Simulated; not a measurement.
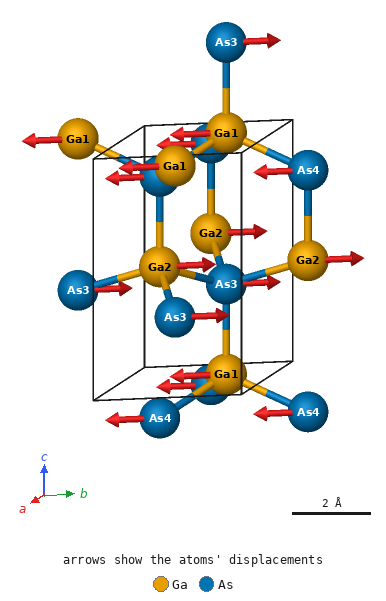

Normal modes of crystalline GaAs relaxed at 8 GPa, space group P6₃mc (No. 186), at the zone centre. The optical levels lie at 46 (×2), 210, 261, 278 (×2), 285, 285 (×2) cm⁻¹. One mode is drawn. The red arrows give the relative displacements of the atoms. Style: ball-and-stick. Shown: the cell of the calculation, slightly off an axis.

The calculation used an electronic-structure code, DFT PBE, scalar-relativistic, plane waves, PAW. (plane-wave cutoff 420 eV; k-point mesh 12 × 12 × 6; occupations fixed; target pressure 8 GPa; no spin polarisation)

Frequencies are those without the non-analytic (LO–TO) term.

To which level does it belong?

Answer. The level at 46 cm⁻¹. This is the E₂ mode (doubly degenerate; one member of the set is drawn), the lowest optical level, Raman-active by symmetry. All motion is along b; atoms of one kind move against one another, with no net shift of any sublattice; the As–Ga bond lengths don't change to first order, so for these it is a bending, tilting or sliding motion; the kinetic energy is shared as Ga 50 %, As 50 %.

The PBE phonon run behind this took 6.7 min of wall time on one thread of AMD EPYC 9R45 (Zen 5), with a peak memory of 2.6 GiB. Launch command: `dft run input.yaml --threads 1 --pin off --max-ram 3072MiB --backend cpu --events-out ev --progress --plain --runs-dir out`. The host was shared with other jobs. The program was a development build.
